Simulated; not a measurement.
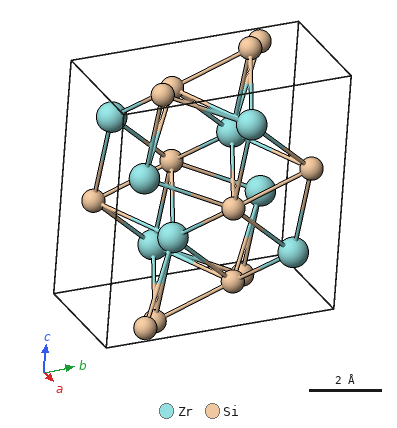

Shown here is a ball-and-stick view of the crystal, taken slightly off an axis. The simulation cell is drawn as a box.

This input was run:
```yaml
crystal:
  lattice:
    - [-1.8857684256, -4.9807332473, 3.770094594]
    - [-1.8857684256, -4.9807332473, -3.770094594]
    - [5.6573052767, -4.9807332473, 0.0]
  atoms:
    - { symbol: Zr, position: [0.6411499038, 0.8911499038, 0.1774332692] }
    - { symbol: Zr, position: [0.1411499038, 0.3911499038, 0.1774332692] }
    - { symbol: Zr, position: [0.8911499038, 0.1411499038, 0.6774332692] }
    - { symbol: Zr, position: [0.3911499038, 0.6411499038, 0.6774332692] }
    - { symbol: Zr, position: [0.6088500962, 0.3588500962, 0.3225667308] }
    - { symbol: Zr, position: [0.1088500962, 0.8588500962, 0.3225667308] }
    - { symbol: Zr, position: [0.8588500962, 0.6088500962, 0.8225667308] }
    - { symbol: Zr, position: [0.3588500962, 0.1088500962, 0.8225667308] }
    - { symbol: Si, position: [0.4339453389, 0.6839453389, 0.0392968926] }
    - { symbol: Si, position: [0.9339453389, 0.1839453389, 0.0392968926] }
    - { symbol: Si, position: [0.6839453389, 0.9339453389, 0.5392968926] }
    - { symbol: Si, position: [0.1839453389, 0.4339453389, 0.5392968926] }
    - { symbol: Si, position: [0.8160546611, 0.5660546611, 0.4607031074] }
    - { symbol: Si, position: [0.3160546611, 0.0660546611, 0.4607031074] }
    - { symbol: Si, position: [0.0660546611, 0.8160546611, 0.9607031074] }
    - { symbol: Si, position: [0.5660546611, 0.3160546611, 0.9607031074] }
basis:
  ecutwfc: 420
  xc_grid: 2
kpoints:
  mp_grid: { grid: [7, 7, 6], shift: [0.0, 0.0, 0.5] }
hamiltonian:
  xc: pbe
scf:
  occupations: { method: gaussian, width: 0.1 }
output:
  forces: true
  stress: true
  eigenvalues: true
  write_density: true
  write_potential: true
  elf: true
  volumetric_format: npy
```
Run as:
```sh
dft run input.yaml --threads 4 --pin off --max-ram 10240MiB --backend cpu --events-out ev --progress --plain --runs-dir out
```

The calculation used DFT PBE, scalar-relativistic, plane waves, PAW, with E_cut = 420 eV, a 7×7×6 grid in reciprocal space, Gaussian smearing of 0.1 eV, no spin polarisation.

### Is the electronic structure metallic or gapped?

A metal: bands cross the Fermi level.

### What is the computed pressure?

The computed pressure is 0.0 GPa, close to zero.

The cell started as a structure as deposited in the Crystallography Open Database. Earlier steps of the study may have refined or changed the cell and positions. It went into a calculation with the program.

Timing: the PBE single point behind this (16 atoms in its input) took 29 s of wall time on 4 threads of Intel Xeon at 2.7 GHz, with a peak memory of 1.7 GiB. The host was shared, so the time is rough. The program was a development build.
